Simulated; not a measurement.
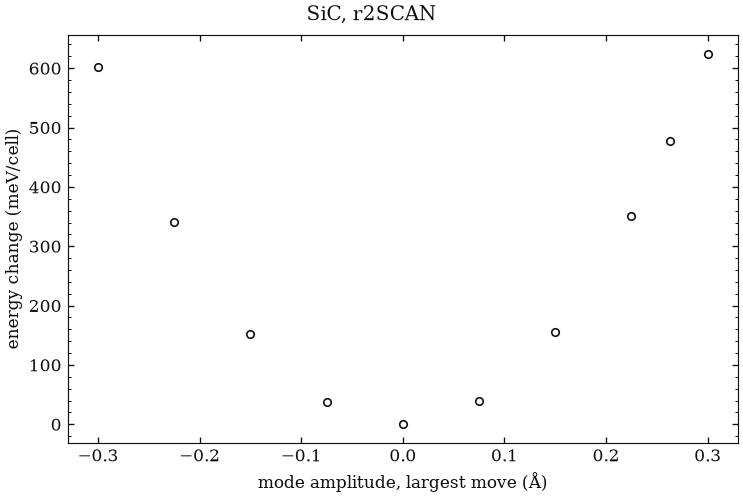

The figure shows the energy change against mode amplitude for SiC, space group P6_3mc (No. 186).

The given structure:
```yaml
crystal:
  lattice:
    - [3.07756, 0.00000, 0.00000]
    - [-1.53878, 2.66524, 0.00000]
    - [0.00000, 0.00000, 10.07677]
  atoms:
    - { symbol: Si, position: [0.66667, 0.33333, 0.93784] }
    - { symbol: Si, position: [0.33333, 0.66667, 0.43784] }
    - { symbol: Si, position: [0.00000, 0.00000, 0.68789] }
    - { symbol: Si, position: [0.00000, 0.00000, 0.18789] }
    - { symbol: C, position: [0.66667, 0.33333, 0.74980] }
    - { symbol: C, position: [0.33333, 0.66667, 0.24980] }
    - { symbol: C, position: [0.00000, 0.00000, 0.50046] }
    - { symbol: C, position: [0.00000, 0.00000, 0.00046] }
```

Displacement pattern for amplitude 1 (x, y, z for each atom, in the order of the cell):
| atom | x | y | z |
| --- | --- | --- | --- |
| Si1 | 0.00 | 1.00 | 0.00 |
| Si2 | 0.00 | −1.00 | 0.00 |
| Si3 | 0.00 | −0.45 | 0.00 |
| Si4 | 0.00 | 0.45 | 0.00 |
| C5 | 0.00 | −0.29 | 0.00 |
| C6 | 0.00 | 0.29 | 0.00 |
| C7 | 0.00 | −0.99 | 0.00 |
| C8 | 0.00 | 0.99 | 0.00 |

Calculation: a normal mode of the cell frozen into a crystal at growing amplitude, by plane-wave density functional theory with PAW datasets, free energies less that of the undisturbed cell, pressure positive in compression; scalar-relativistic. Level: r2SCAN, no spin polarisation.

- wave cutoff: 500 eV
- k mesh: 12×12×4
- occupations: Gaussian
- smearing width: 0.05 eV
- k shift: (0, 0, 0) (mesh steps)
- start: relaxed

From this curve and the settings, what does the calculation give for the force along the mode, pressure and gap on the k mesh at the same points?

The force along the mode falls from 3.98 eV/Å at mode amplitude −0.3000 Å to −4.17 eV/Å at 0.3000 Å, and changes sign near 0.000 Å. The pressure goes from −0.550 GPa at mode amplitude −0.3000 Å to −0.526 GPa at 0.3000 Å, not monotonically, with a high of 0.000 GPa at 0.0000 Å. The gap on the k mesh stays open and runs from 2.179 eV at mode amplitude −0.3000 Å to 2.047 eV at 0.3000 Å, with its largest value, 2.598 eV, at 0.0000 Å.

| mode amplitude, largest move (Å) | force along the mode (eV/Å) | pressure (GPa) | gap on the k mesh (eV) |
| --- | --- | --- | --- |
| −0.3000 | 3.98 | −0.550 | 2.179 |
| −0.2250 | 3.01 | −0.331 | 2.341 |
| −0.1500 | 2.02 | −0.154 | 2.479 |
| −0.0750 | 1.02 | −0.040 | 2.529 |
| 0.0000 | 0.00 | 0.000 | 2.598 |
| 0.0750 | −1.03 | −0.039 | 2.483 |
| 0.1500 | −2.08 | −0.150 | 2.365 |
| 0.2250 | −3.13 | −0.319 | 2.243 |
| 0.2625 | −3.66 | −0.419 | 2.149 |
| 0.3000 | −4.17 | −0.526 | 2.047 |

Timing: 10 of the runs behind this (r2SCAN single point; inputs of 8 atoms) took 11 to 29 s of wall time each (median 20 s), on 2 threads of Intel Xeon Platinum 8375C (Ice Lake). Launch command: `dft run input.yaml --threads 2 --pin off --max-ram 5120MiB --backend cpu --events-out ev --progress --plain --runs-dir out`. The hosts were shared, and the program was a development build.
